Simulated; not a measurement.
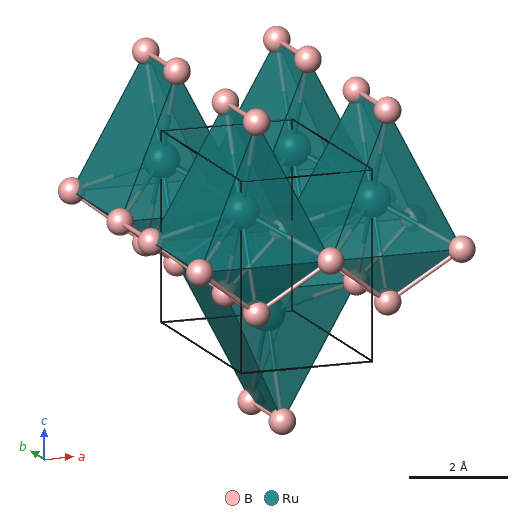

Polyhedral representation of a periodic structure, projected slightly off an axis. Thin lines show the conventional unit cell, with boundary atoms drawn in all their periodic places. Some neighbours outside the box are added.

B2Ru, space group Pmmn (No. 59), a = 2.877 Å, b = 4.652 Å, c = 4.051 Å, α = 90.00°, β = 90.00°, γ = 90.00°. The structure was taken from a structure as deposited in the Crystallography Open Database. Earlier steps of the study may have refined or changed the cell and positions. The program was used for an electronic-structure calculation on it.

This one geometry was computed with an electronic-structure code (DFT, plane waves, PAW) at four levels of theory: PBE with spin-orbit coupling, PBEsol, PBE and r2SCAN.

Which level gives the highest pressure at this volume, and what does that say about its equilibrium volume?

Answer. Highest: PBE with spin-orbit coupling (0.0 GPa) and PBE (0.0 GPa), which points to the largest equilibrium volume. Lowest, with the smallest volume: PBEsol (-6.5 GPa). Levels within 0.5 GPa of each other can't be told apart.

How does the band gap change with the level of theory?

Answer. All levels give a metal.

Collect the results in a table.

Answer.
| level | cutoff (eV) | k-mesh of the run's cell | gap (eV) | pressure (GPa) |
| --- | --- | --- | --- | --- |
| PBE with spin-orbit coupling | 420 | 12×8×10 | metal | 0.0 |
| PBEsol | 420 | 12×8×10 | metal | -6.5 |
| PBE | 420 | 12×8×10 | metal | 0.0 |
| r2SCAN | 500 | 12×8×10 | metal | -2.8 |

Gaps are taken on the k-mesh, the band path or extra points of each run.

Wall time of the runs with 6 atoms in the input: PBEsol single point, 50 s; PBE single point, 53 s; r2SCAN single point, 86 s; PBE single point with spin-orbit coupling, 1.8 min. They ran on 2 threads of Arm Neoverse V2. Launch command: `dft run input.yaml --threads 2 --pin off --max-ram 5120MiB --backend cpu --events-out ev --progress --plain --runs-dir out`. The times give a sense of scale, and aren't a controlled comparison. The hosts were shared, and the program was a development build.
